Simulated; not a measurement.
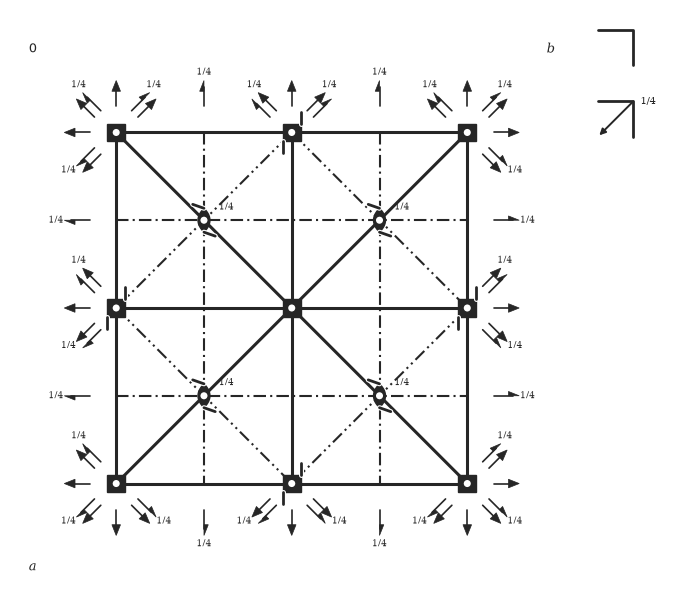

Symmetry elements of a space group, projected down c, computed from the operations of a computed or model structure of composition TaGa3.

Symbols follow the International Tables: origin at the upper left, the third axis towards the viewer; heavy, dashed, dotted, dash-dotted and dash-dot-dot lines are mirror, in-plane glide, out-of-plane glide, diagonal (n; with arrows d) and double (e) glide planes seen edge on; arrows at the rim are 2 (full head) and 2₁ (half head) axes in the plane; the corner sign is a plane parallel to the page; fractions are heights. Handed screw axes carry their printed symbol instead of tails.

Q: Identify the space group.

A: No. 139, I4/mmm; body-centred tetragonal, point group 4/mmm, 32 general positions a cell.

Q: List the elements shown.

A: 4₂ axes along c at (0, 1/2), (1/2, 0); 4 axes along c at (0, 0), (1/2, 1/2); 2₁ axes along c at (1/4, 1/4), (1/4, 3/4), (3/4, 1/4), (3/4, 3/4); inversion centres at (0, 0), (0, 1/2), (1/4, 1/4; c height 1/4), (1/4, 3/4; c height 1/4), (1/2, 0), (1/2, 1/2), (3/4, 1/4; c height 1/4), (3/4, 3/4; c height 1/4); mirror planes holding c and [1 1 0] or [−1 1 0]; e glide planes holding c and [1 1 0] or [−1 1 0]; mirror planes normal to a, at x = 0, 1/2; n glide planes normal to a, at x = 1/4, 3/4; mirror planes normal to b, at y = 0, 1/2; n glide planes normal to b, at y = 1/4, 3/4; a mirror plane normal to c at height 0; an n glide plane normal to c at height 1/4; 2 axes along [1 1 0] at heights 0, 1/4; 2 axes along [−1 1 0] at heights 0, 1/4; 2 axes along a at height 0; 2 axes along b at height 0; 2₁ axes along [1 1 0] at heights 0, 1/4; 2₁ axes along [−1 1 0] at heights 0, 1/4; 2₁ axes along a at height 1/4; 2₁ axes along b at height 1/4. Heights repeat every half period; positions are (a, b) fractions, modulo 1.

The calculation behind this (4 atoms in its input) took 70 s of wall time on 2 threads (processor not recorded). The command was `dft run input.yaml --threads 2 --pin off --max-ram 3584MiB --backend cpu --events-out ev --progress --plain --runs-dir out`. The program was a development build.
